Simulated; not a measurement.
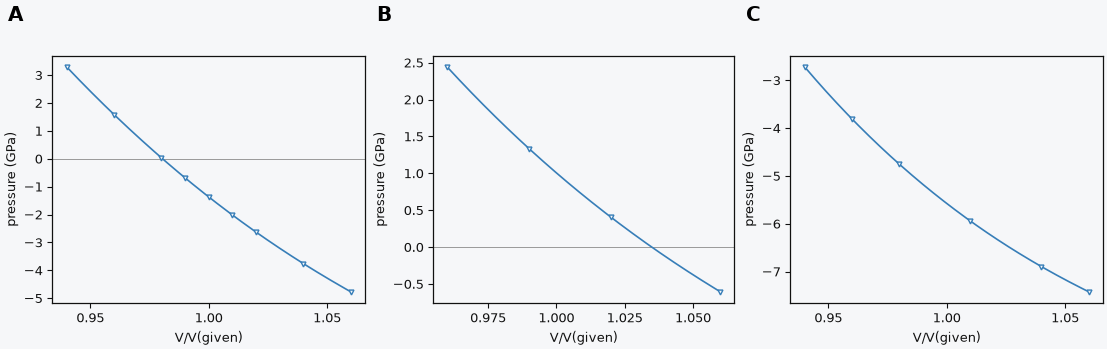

Each panel shows the pressure against V/V(given) for one of these solids: AgCl, Fm-3m (No. 225), 21.3 Å³/atom; RbCl, Pm-3m (No. 221), 26.2 Å³/atom; Sb, P6_3/mmc (No. 194), 26.2 Å³/atom.

Computed with an electronic-structure code: periodic Kohn-Sham DFT of a crystal at fixed atoms, scaled to the stated factor times the given cell; pressure positive in compression, energy less spherical unpolarised free atoms. Level: LDA.

Question: Match the panels to the solids.

Answer: A is Sb (pressure from −4.768 GPa to 3.296 GPa); B is RbCl (pressure from −0.605 GPa to 2.443 GPa); C is AgCl (pressure from −7.422 GPa to −2.718 GPa).

For AgCl, limits of the calculation: PAW files made with PBE; the volumes run don't bracket the minimum of the energy, so any equilibrium value is extrapolated.

For Sb, limits of the calculation: PAW files made with PBE; field gradient without spin-orbit coupling on heavy atoms; no gap: field gradients move with the k mesh; no spin-orbit coupling on heavy atoms; the atomic fractions, and in a volume scan the shape, are frozen while scaling, which makes layered, chain and framework solids too stiff.

Cost: 19 timed runs behind this (inputs of 2 atoms) took 2.4 to 13 s of wall time each (median 3.3 s), on one thread of Arm Neoverse V1 or Arm Neoverse V2. Launch command: `dft run input.yaml --threads 1 --pin off --max-ram 3072MiB --backend cpu --events-out ev --progress --plain --runs-dir out`. The hosts were shared with other jobs. The program was a development build.
